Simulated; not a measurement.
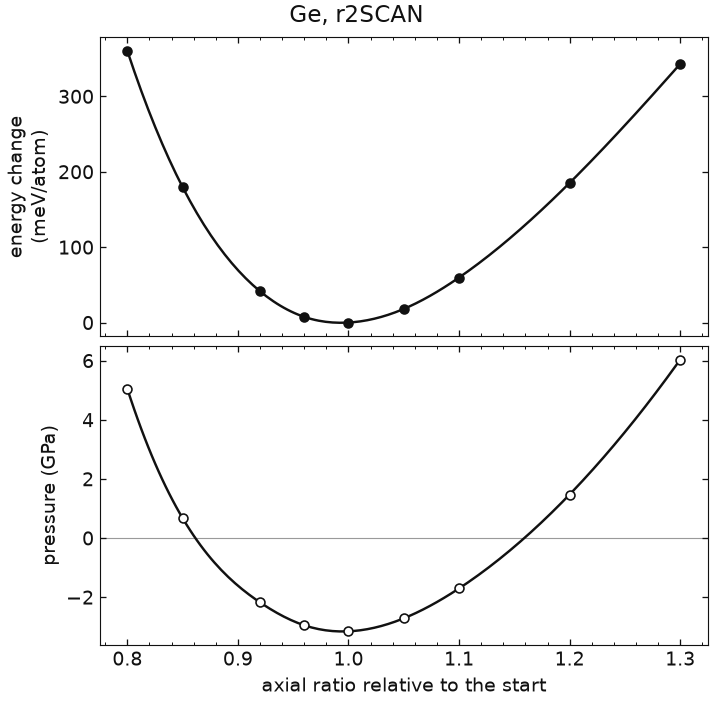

The picture above shows the energy change and pressure against relative axial ratio for Ge, space group Cmmm (No. 65).

Structure:
```xyz
1
Lattice="1.3971 -2.6005 0.0000 1.3971 2.6005 0.0000 0.0000 0.0000 2.6982" Properties=species:S:1:pos:R:3 pbc="T T T"
Ge    1.3971    0.0000    0.0000
```

How it was computed, with an electronic-structure code: deformation of a crystal at fixed volume, lengths along the axis scaled against those across it, fractional coordinates fixed, by plane-wave density functional theory with PAW datasets, free energies less that of the undisturbed cell, pressure positive in compression; scalar-relativistic. Level: r2SCAN, no spin polarisation.

- wave cutoff: 500 eV
- k mesh: 22×22×20
- occupations: Gaussian
- smearing width: 0.15 eV
- k shift: (0, 0, 0) (mesh steps)
- start: as given
- path: axial
- axis direction: (0, 0, 1) (Cartesian unit vector)

**Where does the curve of the energy change have its lowest point?**

The lowest computed point is at relative axial ratio 1.00 (0 meV/atom).

**How does the pressure vary with relative axial ratio?**

It goes from 5.039 GPa at relative axial ratio 0.80 to 6.030 GPa at 1.30, not monotonically, with a low of −3.157 GPa at 1.00, and changes sign near 0.87 and 1.15.

Caveats: reference crystal is not relaxed; the atomic fractions, and in a volume scan the shape, are frozen while scaling, which makes layered, chain and framework solids too stiff.

The computed values:

```
axial ratio relative to the start  energy change (meV/atom)  pressure (GPa)
                             0.80                       360           5.039
                             0.85                       179           0.668
                             0.92                        41          -2.179
                             0.96                         8          -2.953
                             1.00                         0          -3.157
                             1.05                        18          -2.717
                             1.10                        60          -1.706
                             1.20                       185           1.470
                             1.30                       343           6.030
```

Run times: 9 of the runs behind this (r2SCAN single point) took 24 to 57 s of wall time each (median 35 s), on one thread of Intel Xeon Platinum 8259CL (Skylake/Cascade Lake) or Intel Xeon Platinum 8488C (Sapphire Rapids). Launch command: `dft run input.yaml --threads 1 --pin off --max-ram 2560MiB --backend cpu --events-out ev --progress --plain --runs-dir out`. The hosts were shared, and the program was a development build.
